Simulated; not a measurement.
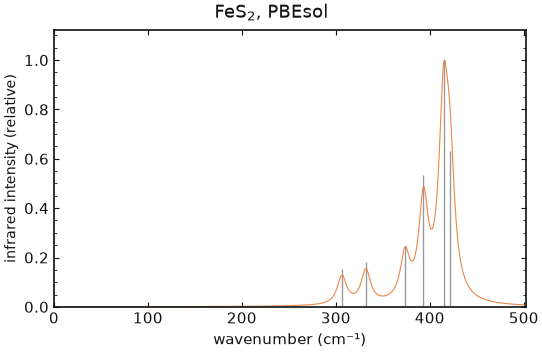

The plot gives the computed infrared spectrum of the zone-centre phonons for FeS₂, space group Pnnm (No. 58). Lines are broadened by Lorentzians of 12 cm⁻¹ full width; the spectrum is scaled to its strongest line. These are zero-field (TO) frequencies; inactive modes don't show.

The given structure:
```xyz
6
Lattice="4.3676 0.0000 0.0000 0.0000 5.3331 0.0000 0.0000 0.0000 3.3444" Properties=species:S:1:pos:R:3 pbc="T T T"
Fe    2.1838    2.6666    1.6722
Fe    0.0000    0.0000    0.0000
S     1.2792    4.6633    1.6722
S     3.0884    0.6698    1.6722
S     0.9046    1.9968    0.0000
S     3.4630    3.3363    0.0000
```

Calculation: perturbation theory at the zone centre of a relaxed insulator, optical modes (intensities summed over a level), dielectric tensors and Born charges, a negative frequency is imaginary, spin-unpolarised plane waves. Level: PBEsol.

- periodic directions: 3
- potentials: PAW
- wave cutoff: 420 eV
- k mesh: 6×4×6

### Which are the strongest infrared lines?

The strongest infrared line is at 414.7 cm⁻¹, followed by 421.4 (63 % of it), 393.3 (53 % of it) and 373.6 (25 % of it).

Note: field response not settled on the k mesh; run without spin, though Fe often carries a moment.

Run time: the PBEsol phonon run behind this took 74 s (wall time) on 4 threads of Arm Neoverse V2, with a peak memory of 1.2 GiB. Launch command: `dft run input.yaml --threads 4 --pin off --max-ram 5529MiB --backend cpu --events-out ev --progress --plain --runs-dir out`. The host was shared with other jobs. The program was a development build.
